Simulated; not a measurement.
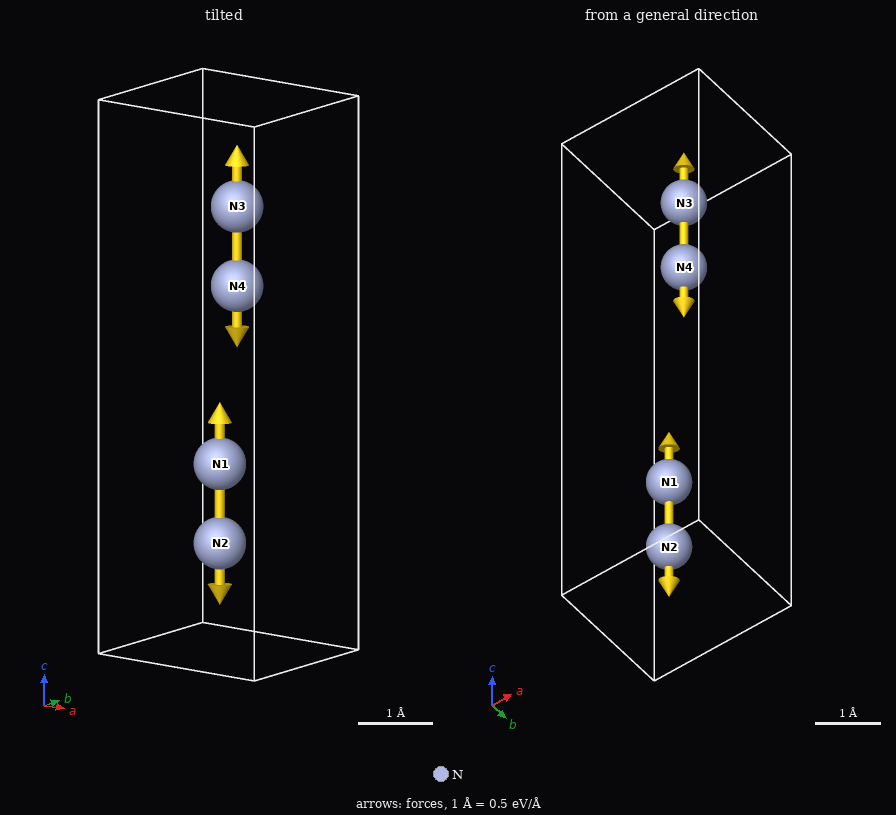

Structure drawing (spheres-only), viewed slightly off an axis and from a general direction. Thin lines show the simulation cell, with boundary atoms drawn in all their periodic places. The arrows are the computed forces on the atoms.

System: N. Results below were computed with DFT, HSE06, plane waves, PAW; the settings were plane-wave cutoff 420 eV, a 6×6×2 k-point mesh, no spin polarisation.

> Are the atoms in equilibrium?

No. The atoms still feel forces of up to about 0.8 eV/Å, far above a usual threshold of 0.01 to 0.03 eV/Å.

> Which atom feels the largest force?

All N atoms, about 0.8 eV/Å.

The starting point was a structure listed in the Materials Project. Earlier steps of the study may have refined or changed the cell and positions. It was run through an electronic-structure code as a DFT input.

Timing: the HSE06 single point behind this (4 atoms in its input) needed 18 s on 2 threads of AMD EPYC 9R45 (Zen 5), with a peak memory of 0.94 GiB. The host was shared, so the time is rough. The program was a development build.
